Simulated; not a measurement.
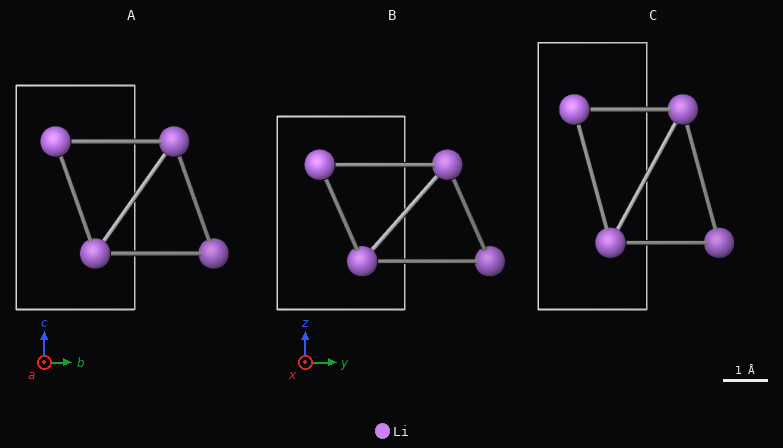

A scan of crystalline Li (P6_3/mmc): the ratio of the cell's length along z to its lengths across, counted as 1 for the reference, is changed at fixed volume (a c/a path), with the atoms kept at their fractional coordinates. x, y and z are the Cartesian axes of the input. A ball-and-stick model of the cell of the calculation, repeated 2 × 2 × 1 with one cell outlined, seen along the a axis.

Theory: DFT PBEsol, scalar-relativistic, plane waves, PAW. Settings: plane-wave cutoff 420 eV; k-point mesh 18 × 18 × 10; occupations gaussian; smearing width 0.15 eV; no spin polarisation. Energies (free energies at the smearing named) are counted from the cell as listed in its source, which wasn't relaxed.

Order these geometries by energy, lowest first.

Answer. Lowest first: A (the relative ratio 1.00, 0.0 meV/atom), B (the relative ratio 0.80, 36.4 meV/atom), C (the relative ratio 1.30, 100.9 meV/atom). Over the whole scan: of the computed points the lowest is at the relative ratio 1.00, 0.0 meV/atom. At the ends of the scan the energy is 36.4 meV/atom (0.80) and 100.9 meV/atom (1.30). The unrelaxed reference is under a pressure of −0.7 GPa. The distortion keeps the space group P6_3/mmc. At the relative ratio 1.30 the cell of the drawing goes a 3.111 → 2.850 Å, b 3.111 → 2.850 Å, c 5.093 → 6.066 Å.

Cost: 9 of the runs behind this (PBEsol single point; inputs of 2 atoms) needed 3.9 to 5.3 s of wall time each (median 4.2 s), on one thread of Arm Neoverse V1. Launch command: `dft run input.yaml --threads 1 --pin off --max-ram 2560MiB --backend cpu --events-out ev --progress --plain --runs-dir out`. The hosts were shared with other jobs. The program was a development build.
